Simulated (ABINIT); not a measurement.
# Geometry relaxation, with input and output: TiRu (part 2 of 2)

TiRu (2 atoms in the cell); Kohn-Sham DFT of a periodic cell, PBE, SPMS NC PBE v1.0, no spin polarisation (ABINIT 10.8.3); cutoff 816.34 eV, 7×7×7 k-mesh, fermi-dirac of 0.05 eV. The structure derives from an entry of the Crystallography Open Database.

Geometry of the input (Å; fractional positions):
```
3.0670  0.0000  0.0000
0.0000  3.0670  0.0000
0.0000  0.0000  3.0670
Ru 0.0000  0.0000  0.0000
Ti 0.5000  0.5000  0.5000
```

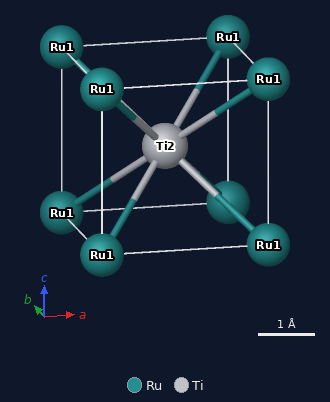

*The geometry at step 2 of the log (ball-and-stick view of the cell of the calculation, seen slightly off an axis; atoms are numbered from 1 in the order of the input).*

The program's output, continued:
```
--- !ResultsGS
iteration_state: {dtset: 1, itime: 2, icycle: 1, }
comment   : Summary of ground state results
lattice_vectors:
- [  5.8183939,   0.0000000,   0.0000000, ]
- [  0.0000000,   5.8183939,   0.0000000, ]
- [  0.0000000,   0.0000000,   5.8183939, ]
lattice_lengths: [   5.81839,    5.81839,    5.81839, ]
lattice_angles: [ 90.000,  90.000,  90.000, ] # degrees, (23, 13, 12)
lattice_volume:   1.9697420E+02
convergence: {deltae: -2.757E-12, res2:  6.312E-13, residm:  7.218E-06, diffor: null, }
etotal    :  -1.59556379E+02
entropy   :   0.00000000E+00
fermie    :   4.74582492E-01
cartesian_stress_tensor: # hartree/bohr^3
- [ -3.99742745E-05,   0.00000000E+00,   0.00000000E+00, ]
- [  0.00000000E+00,  -3.99742745E-05,   0.00000000E+00, ]
- [  0.00000000E+00,   0.00000000E+00,  -3.99742745E-05, ]
pressure_GPa:   1.1761E+00
xred      :
- [  0.0000E+00,   0.0000E+00,   0.0000E+00, Ru]
- [  5.0000E-01,   5.0000E-01,   5.0000E-01, Ti]
cartesian_forces: # hartree/bohr
- [ -0.00000000E+00,  -0.00000000E+00,  -0.00000000E+00, ]
- [ -0.00000000E+00,  -0.00000000E+00,  -0.00000000E+00, ]
force_length_stats: {min:   0.00000000E+00, max:   0.00000000E+00, mean:   0.00000000E+00, }
...

 Integrated electronic density in atomic spheres:
 ------------------------------------------------
 Atom  Sphere_radius  Integrated_density
    1        2.00000         12.86650017
    2        2.00000          9.46798130

---OUTPUT-----------------------------------------------------------------------

 Cartesian coordinates (xcart) [bohr]
  0.00000000000000E+00  0.00000000000000E+00  0.00000000000000E+00
  2.90919694322017E+00  2.90919694322017E+00  2.90919694322017E+00
 Reduced coordinates (xred)
  0.00000000000000E+00  0.00000000000000E+00  0.00000000000000E+00
  5.00000000000000E-01  5.00000000000000E-01  5.00000000000000E-01
 Cartesian forces (fcart) [Ha/bohr]; max,rms= 0.00000E+00 0.00000E+00 (free atoms)
 -0.00000000000000E+00 -0.00000000000000E+00 -0.00000000000000E+00
 -0.00000000000000E+00 -0.00000000000000E+00 -0.00000000000000E+00
 Gradient of E wrt nuclear positions in reduced coordinates (gred)
  0.00000000000000E+00  0.00000000000000E+00  0.00000000000000E+00
  0.00000000000000E+00  0.00000000000000E+00  0.00000000000000E+00
 Scale of Primitive Cell (acell) [bohr]
  5.81839388644034E+00  5.81839388644034E+00  5.81839388644035E+00
 Real space primitive translations (rprimd) [bohr]
  5.81839388644034E+00  0.00000000000000E+00  0.00000000000000E+00
  0.00000000000000E+00  5.81839388644034E+00  0.00000000000000E+00
  0.00000000000000E+00  0.00000000000000E+00  5.81839388644035E+00
 Unitary Cell Volume (ucvol) [Bohr^3]=  1.96974204272872E+02
 Angles (23,13,12)= [degrees]
  9.00000000000000E+01  9.00000000000000E+01  9.00000000000000E+01
 Lengths [Bohr]
  5.81839388644034E+00  5.81839388644034E+00  5.81839388644035E+00
 Stress tensor in cartesian coordinates (strten) [Ha/bohr^3]
 -3.99742744705348E-05  0.00000000000000E+00  0.00000000000000E+00
  0.00000000000000E+00 -3.99742744705486E-05  0.00000000000000E+00
  0.00000000000000E+00  0.00000000000000E+00 -3.99742744705486E-05
 Total energy (etotal) [Ha]= -1.59556379123339E+02

 Difference of energy with previous step (new-old):
           Absolute (Ha)=-1.93328E-04
           Relative     =-1.21166E-06

--- Iteration: ( 3/50) Internal Cycle: (1/1)
--------------------------------------------------------------------------------

---SELF-CONSISTENT-FIELD CONVERGENCE--------------------------------------------

--- !BeginCycle
iteration_state: {dtset: 1, itime: 3, icycle: 1, }
solver: {iscf: 7, nstep: 80, nline: 4, wfoptalg: 0, }
tolerances: {tolvrs: 1.00E-12, }
...

     iter   Etot(hartree)      deltaE(h)  residm     vres2
 ETOT  1  -159.55479644302    -1.596E+02 4.874E-06 4.954E+00
 ETOT  2  -159.53458658043     2.021E-02 3.301E-05 7.515E+01
 ETOT  3  -159.55614456101    -2.156E-02 1.570E-04 8.066E-01
 ETOT  4  -159.55639931729    -2.548E-04 6.270E-06 7.524E-04
 ETOT  5  -159.55640016577    -8.485E-07 1.077E-05 1.873E-04
 ETOT  6  -159.55640023601    -7.024E-08 5.276E-06 2.642E-05
 ETOT  7  -159.55640024522    -9.214E-09 9.331E-06 9.361E-07
 ETOT  8  -159.55640024568    -4.562E-10 5.054E-06 6.275E-10
 ETOT  9  -159.55640024570    -1.751E-11 8.769E-06 1.177E-10
 ETOT 10  -159.55640024570    -1.876E-12 4.842E-06 4.098E-11
 ETOT 11  -159.55640024570    -1.762E-12 8.354E-06 1.530E-12
 ETOT 12  -159.55640024570     0.000E+00 4.643E-06 4.174E-13

 At SCF step   12       vres2   =  4.17E-13 < tolvrs=  1.00E-12 =>converged.

 Cartesian components of stress tensor (hartree/bohr^3)
  sigma(1 1)= -8.42570377E-07  sigma(3 2)=  0.00000000E+00
  sigma(2 2)= -8.42570377E-07  sigma(3 1)=  0.00000000E+00
  sigma(3 3)= -8.42570377E-07  sigma(2 1)=  0.00000000E+00

--- !ResultsGS
iteration_state: {dtset: 1, itime: 3, icycle: 1, }
comment   : Summary of ground state results
lattice_vectors:
- [  5.8286017,   0.0000000,   0.0000000, ]
- [  0.0000000,   5.8286017,   0.0000000, ]
- [  0.0000000,   0.0000000,   5.8286017, ]
lattice_lengths: [   5.82860,    5.82860,    5.82860, ]
lattice_angles: [ 90.000,  90.000,  90.000, ] # degrees, (23, 13, 12)
lattice_volume:   1.9801274E+02
convergence: {deltae:  0.000E+00, res2:  4.174E-13, residm:  4.643E-06, diffor: null, }
etotal    :  -1.59556400E+02
entropy   :   0.00000000E+00
fermie    :   4.71509175E-01
cartesian_stress_tensor: # hartree/bohr^3
- [ -8.42570377E-07,   0.00000000E+00,   0.00000000E+00, ]
- [  0.00000000E+00,  -8.42570377E-07,   0.00000000E+00, ]
- [  0.00000000E+00,   0.00000000E+00,  -8.42570377E-07, ]
pressure_GPa:   2.4789E-02
xred      :
- [  0.0000E+00,   0.0000E+00,   0.0000E+00, Ru]
- [  5.0000E-01,   5.0000E-01,   5.0000E-01, Ti]
cartesian_forces: # hartree/bohr
- [ -0.00000000E+00,  -0.00000000E+00,  -0.00000000E+00, ]
- [ -0.00000000E+00,  -0.00000000E+00,  -0.00000000E+00, ]
force_length_stats: {min:   0.00000000E+00, max:   0.00000000E+00, mean:   0.00000000E+00, }
...

 Integrated electronic density in atomic spheres:
 ------------------------------------------------
 Atom  Sphere_radius  Integrated_density
    1        2.00000         12.87776274
    2        2.00000          9.47176403

---OUTPUT-----------------------------------------------------------------------

 Cartesian coordinates (xcart) [bohr]
  0.00000000000000E+00  0.00000000000000E+00  0.00000000000000E+00
  2.91430083198813E+00  2.91430083198813E+00  2.91430083198814E+00
 Reduced coordinates (xred)
  0.00000000000000E+00  0.00000000000000E+00  0.00000000000000E+00
  5.00000000000000E-01  5.00000000000000E-01  5.00000000000000E-01
 Cartesian forces (fcart) [Ha/bohr]; max,rms= 0.00000E+00 0.00000E+00 (free atoms)
 -0.00000000000000E+00 -0.00000000000000E+00 -0.00000000000000E+00
 -0.00000000000000E+00 -0.00000000000000E+00 -0.00000000000000E+00
 Gradient of E wrt nuclear positions in reduced coordinates (gred)
  0.00000000000000E+00  0.00000000000000E+00  0.00000000000000E+00
  0.00000000000000E+00  0.00000000000000E+00  0.00000000000000E+00
 Scale of Primitive Cell (acell) [bohr]
  5.82860166397627E+00  5.82860166397627E+00  5.82860166397627E+00
 Real space primitive translations (rprimd) [bohr]
  5.82860166397627E+00  0.00000000000000E+00  0.00000000000000E+00
  0.00000000000000E+00  5.82860166397627E+00  0.00000000000000E+00
  0.00000000000000E+00  0.00000000000000E+00  5.82860166397627E+00
 Unitary Cell Volume (ucvol) [Bohr^3]=  1.98012737486395E+02
 Angles (23,13,12)= [degrees]
  9.00000000000000E+01  9.00000000000000E+01  9.00000000000000E+01
 Lengths [Bohr]
  5.82860166397627E+00  5.82860166397627E+00  5.82860166397627E+00
 Stress tensor in cartesian coordinates (strten) [Ha/bohr^3]
 -8.42570376559382E-07  0.00000000000000E+00  0.00000000000000E+00
  0.00000000000000E+00 -8.42570376559382E-07  0.00000000000000E+00
  0.00000000000000E+00  0.00000000000000E+00 -8.42570376601015E-07
 Total energy (etotal) [Ha]= -1.59556400245701E+02

 Difference of energy with previous step (new-old):
           Absolute (Ha)=-2.11224E-05
           Relative     =-1.32382E-07

--- Iteration: ( 4/50) Internal Cycle: (1/1)
--------------------------------------------------------------------------------

---SELF-CONSISTENT-FIELD CONVERGENCE--------------------------------------------

--- !BeginCycle
iteration_state: {dtset: 1, itime: 4, icycle: 1, }
solver: {iscf: 7, nstep: 80, nline: 4, wfoptalg: 0, }
tolerances: {tolvrs: 1.00E-12, }
...

     iter   Etot(hartree)      deltaE(h)  residm     vres2
 ETOT  1  -159.55639949688    -1.596E+02 4.319E-06 2.335E-03
 ETOT  2  -159.55638939559     1.010E-05 4.173E-06 3.738E-02
 ETOT  3  -159.55640013495    -1.074E-05 7.043E-06 3.810E-04
 ETOT  4  -159.55640025402    -1.191E-07 4.134E-06 4.158E-07
 ETOT  5  -159.55640025446    -4.323E-10 6.771E-06 3.138E-08
 ETOT  6  -159.55640025448    -1.975E-11 3.958E-06 1.926E-08
 ETOT  7  -159.55640025448    -5.087E-12 6.478E-06 2.255E-09
 ETOT  8  -159.55640025448    -9.948E-13 3.780E-06 1.918E-11
 ETOT  9  -159.55640025448     2.842E-14 6.187E-06 3.185E-14

 At SCF step    9       vres2   =  3.18E-14 < tolvrs=  1.00E-12 =>converged.

 Cartesian components of stress tensor (hartree/bohr^3)
  sigma(1 1)= -5.79971088E-09  sigma(3 2)=  0.00000000E+00
  sigma(2 2)= -5.79971089E-09  sigma(3 1)=  0.00000000E+00
  sigma(3 3)= -5.79971094E-09  sigma(2 1)=  0.00000000E+00

--- !ResultsGS
iteration_state: {dtset: 1, itime: 4, icycle: 1, }
comment   : Summary of ground state results
lattice_vectors:
- [  5.8288226,   0.0000000,   0.0000000, ]
- [  0.0000000,   5.8288226,   0.0000000, ]
- [  0.0000000,   0.0000000,   5.8288226, ]
lattice_lengths: [   5.82882,    5.82882,    5.82882, ]
lattice_angles: [ 90.000,  90.000,  90.000, ] # degrees, (23, 13, 12)
lattice_volume:   1.9803526E+02
convergence: {deltae:  2.842E-14, res2:  3.185E-14, residm:  6.187E-06, diffor: null, }
etotal    :  -1.59556400E+02
entropy   :   0.00000000E+00
fermie    :   4.71442900E-01
cartesian_stress_tensor: # hartree/bohr^3
- [ -5.79971088E-09,   0.00000000E+00,   0.00000000E+00, ]
- [  0.00000000E+00,  -5.79971089E-09,   0.00000000E+00, ]
- [  0.00000000E+00,   0.00000000E+00,  -5.79971094E-09, ]
pressure_GPa:   1.7063E-04
xred      :
- [  0.0000E+00,   0.0000E+00,   0.0000E+00, Ru]
- [  5.0000E-01,   5.0000E-01,   5.0000E-01, Ti]
cartesian_forces: # hartree/bohr
- [ -0.00000000E+00,  -0.00000000E+00,  -0.00000000E+00, ]
- [ -0.00000000E+00,  -0.00000000E+00,  -0.00000000E+00, ]
force_length_stats: {min:   0.00000000E+00, max:   0.00000000E+00, mean:   0.00000000E+00, }
...

 Integrated electronic density in atomic spheres:
 ------------------------------------------------
 Atom  Sphere_radius  Integrated_density
    1        2.00000         12.87800613
    2        2.00000          9.47184595

---OUTPUT-----------------------------------------------------------------------

 Cartesian coordinates (xcart) [bohr]
  0.00000000000000E+00  0.00000000000000E+00  0.00000000000000E+00
  2.91441131912130E+00  2.91441131912130E+00  2.91441131912130E+00
 Reduced coordinates (xred)
  0.00000000000000E+00  0.00000000000000E+00  0.00000000000000E+00
  5.00000000000000E-01  5.00000000000000E-01  5.00000000000000E-01
 Cartesian forces (fcart) [Ha/bohr]; max,rms= 0.00000E+00 0.00000E+00 (free atoms)
 -0.00000000000000E+00 -0.00000000000000E+00 -0.00000000000000E+00
 -0.00000000000000E+00 -0.00000000000000E+00 -0.00000000000000E+00
 Gradient of E wrt nuclear positions in reduced coordinates (gred)
  0.00000000000000E+00  0.00000000000000E+00  0.00000000000000E+00
  0.00000000000000E+00  0.00000000000000E+00  0.00000000000000E+00
 Scale of Primitive Cell (acell) [bohr]
  5.82882263824260E+00  5.82882263824260E+00  5.82882263824260E+00
 Real space primitive translations (rprimd) [bohr]
  5.82882263824260E+00  0.00000000000000E+00  0.00000000000000E+00
  0.00000000000000E+00  5.82882263824260E+00  0.00000000000000E+00
  0.00000000000000E+00  0.00000000000000E+00  5.82882263824260E+00
 Unitary Cell Volume (ucvol) [Bohr^3]=  1.98035259549560E+02
 Angles (23,13,12)= [degrees]
  9.00000000000000E+01  9.00000000000000E+01  9.00000000000000E+01
 Lengths [Bohr]
  5.82882263824260E+00  5.82882263824260E+00  5.82882263824260E+00
 Stress tensor in cartesian coordinates (strten) [Ha/bohr^3]
 -5.79971087821818E-09  0.00000000000000E+00  0.00000000000000E+00
  0.00000000000000E+00 -5.79971088515707E-09  0.00000000000000E+00
  0.00000000000000E+00  0.00000000000000E+00 -5.79971094066822E-09
 Total energy (etotal) [Ha]= -1.59556400254482E+02

 Difference of energy with previous step (new-old):
           Absolute (Ha)=-8.78052E-09
           Relative     =-5.50308E-11

 At Broyd/MD step   4, gradients are converged :
  max grad (force/stress) = 5.7997E-07 < tolmxf= 2.0000E-05 ha/bohr (free atoms)

================================================================================

 ----iterations are completed or convergence reached----

 Mean square residual over all n,k,spin=   17.307E-09; max=  61.873E-07
 reduced coordinates (array xred) for    2 atoms
       0.000000000000      0.000000000000      0.000000000000
       0.500000000000      0.500000000000      0.500000000000
 rms dE/dt=  0.0000E+00; max dE/dt=  0.0000E+00; dE/dt below (all hartree)
    1       0.000000000000      0.000000000000      0.000000000000
    2       0.000000000000      0.000000000000      0.000000000000

 cartesian coordinates (angstrom) at end:
    1      0.00000000000000     0.00000000000000     0.00000000000000
    2      1.54224005223047     1.54224005223047     1.54224005223047

 cartesian forces (hartree/bohr) at end:
    1     -0.00000000000000    -0.00000000000000    -0.00000000000000
    2     -0.00000000000000    -0.00000000000000    -0.00000000000000
 frms,max,avg= 0.0000000E+00 0.0000000E+00   0.000E+00  0.000E+00  0.000E+00 h/b

 cartesian forces (eV/Angstrom) at end:
    1     -0.00000000000000    -0.00000000000000    -0.00000000000000
    2     -0.00000000000000    -0.00000000000000    -0.00000000000000
 frms,max,avg= 0.0000000E+00 0.0000000E+00   0.000E+00  0.000E+00  0.000E+00 e/A
 length scales=  5.828822638243  5.828822638243  5.828822638243 bohr
              =  3.084480104461  3.084480104461  3.084480104461 angstroms
 Fermi (or HOMO) energy (hartree) =   0.47144   Average Vxc (hartree)=  -0.48762
 Eigenvalues (hartree) for nkpt=  20  k points:
 kpt#   1, nband= 18, wtk=  0.00292, kpt=  0.0000  0.0000  0.0000 (reduced coord)
  -2.19466   -1.63021   -1.09231   -1.09231   -1.09231   -0.75317   -0.75317   -0.75317
   0.20926    0.29472    0.29472    0.41861    0.41861    0.41861    0.52689    0.52689
   0.58815    0.58815
      occupation numbers for kpt#   1
   2.00000    2.00000    2.00000    2.00000    2.00000    2.00000    2.00000    2.00000
   2.00000    2.00000    2.00000    2.00000    2.00000    2.00000    0.00000    0.00000
   0.00000    0.00000
 prteigrs : prtvol=0 or 1, do not print more k-points.

--- !EnergyTerms
iteration_state     : {dtset: 1, itime: 4, icycle: 1, }
comment             : Components of total free energy in Hartree
kinetic             :  5.28098946977711E+01
hartree             :  2.61663612809648E+01
xc                  : -2.54216753543372E+01
Ewald energy        : -1.23769626718136E+02
psp_core            :  6.47664071428930E+00
local_psp           : -9.77901582733241E+01
non_local_psp       :  1.97235058078819E+00
internal            : -1.59556213071984E+02
'-kT*entropy'       : -1.87182497678293E-04
total_energy        : -1.59556400254482E+02
total_energy_eV     : -4.34175083534304E+03
band_energy         : -1.43287476266725E+01
...

 Cartesian components of stress tensor (hartree/bohr^3)
  sigma(1 1)= -5.79971088E-09  sigma(3 2)=  0.00000000E+00
  sigma(2 2)= -5.79971089E-09  sigma(3 1)=  0.00000000E+00
  sigma(3 3)= -5.79971094E-09  sigma(2 1)=  0.00000000E+00

-Cartesian components of stress tensor (GPa)         [Pressure=  1.7063E-04 GPa]
- sigma(1 1)= -1.70633385E-04  sigma(3 2)=  0.00000000E+00
- sigma(2 2)= -1.70633385E-04  sigma(3 1)=  0.00000000E+00
- sigma(3 3)= -1.70633387E-04  sigma(2 1)=  0.00000000E+00

== END DATASET(S) ==============================================================
================================================================================

 -outvars: echo values of variables after computation  --------
            acell      5.8288226382E+00  5.8288226382E+00  5.8288226382E+00 Bohr
           etotal     -1.5955640025E+02
            fcart     -0.0000000000E+00 -0.0000000000E+00 -0.0000000000E+00
                      -0.0000000000E+00 -0.0000000000E+00 -0.0000000000E+00
           strten     -5.7997108782E-09 -5.7997108852E-09 -5.7997109407E-09
                       0.0000000000E+00  0.0000000000E+00  0.0000000000E+00
           xangst      0.0000000000E+00  0.0000000000E+00  0.0000000000E+00
                       1.5422400522E+00  1.5422400522E+00  1.5422400522E+00
             xred      0.0000000000E+00  0.0000000000E+00  0.0000000000E+00
                       5.0000000000E-01  5.0000000000E-01  5.0000000000E-01
 Calculation completed.
```

Trajectory as extended XYZ (Å, eV, eV/Å), 4 frames, from step=0 to step=3:
```
2
Lattice="3.0670 0.0000 0.0000 0.0000 3.0670 0.0000 0.0000 0.0000 3.0670" Properties=species:S:1:pos:R:3:forces:R:3 step=0 energy=-4341.74500
Ru    0.0000    0.0000    0.0000    0.0000   0.0000   0.0000
Ti    1.5335    1.5335    1.5335    0.0000   0.0000   0.0000
2
Lattice="3.0790 0.0000 0.0000 0.0000 3.0790 0.0000 0.0000 0.0000 3.0790" Properties=species:S:1:pos:R:3:forces:R:3 step=1 energy=-4341.75026
Ru    0.0000    0.0000    0.0000    0.0000   0.0000   0.0000
Ti    1.5395    1.5395    1.5395    0.0000   0.0000   0.0000
2
Lattice="3.0844 0.0000 0.0000 0.0000 3.0844 0.0000 0.0000 0.0000 3.0844" Properties=species:S:1:pos:R:3:forces:R:3 step=2 energy=-4341.75083
Ru    0.0000    0.0000    0.0000    0.0000   0.0000   0.0000
Ti    1.5422    1.5422    1.5422    0.0000   0.0000   0.0000
2
Lattice="3.0845 0.0000 0.0000 0.0000 3.0845 0.0000 0.0000 0.0000 3.0845" Properties=species:S:1:pos:R:3:forces:R:3 step=3 energy=-4341.75083
Ru    0.0000    0.0000    0.0000    0.0000   0.0000   0.0000
Ti    1.5422    1.5422    1.5422    0.0000   0.0000   0.0000
```

Key numbers:

```csv
quantity,value
outcome,converged
space group (tolerance 0.01 Å),Pm-3m (221)
electrons treated,28
free energy,−4341.7508 eV
Fermi energy,12.829 eV
gap on the k-point mesh,none (metallic)
pressure,0.00 GPa
final volume,29.35 Å³
largest force (length of the vector) at the end,under 0.001 eV/Å
final cell,"a = 3.084 Å, b = 3.084 Å, c = 3.084 Å, α = 90.00°, β = 90.00°, γ = 90.00°"
hardware,"1 thread of Arm Neoverse V1, 24 GiB of memory available, shared host"
wall time,92 s
peak memory,0.07 GiB
```
